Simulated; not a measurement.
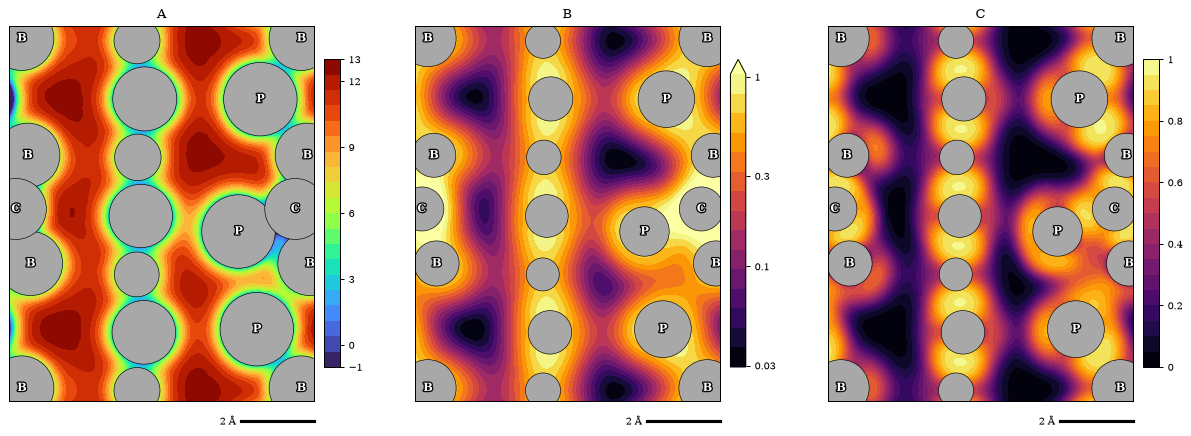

B$_{18}$P$_{18}$C (cell charge +2, with a compensating background) (cell with a defect): 3 fields on the (011) plane of the calculation cell, with unlabelled colour scales. Grey discs cover the atomic cores.

Method: DFT PBE, scalar-relativistic, plane waves, PAW.

The panels show electron localisation function, electrostatic potential energy of an electron and valence pseudo-density in some order. Assign them.

Answer. Panel A: electrostatic potential energy of an electron (low next to the atoms, rising into the space between them). Panel B: valence pseudo-density. Panel C: electron localisation function.

Timing: the PBE relaxation behind this (37 atoms in its input) took 85 s on 4 threads of Arm Neoverse V1, with a peak memory of 1.2 GiB. The host was shared, so the time is rough. The program was a development build.
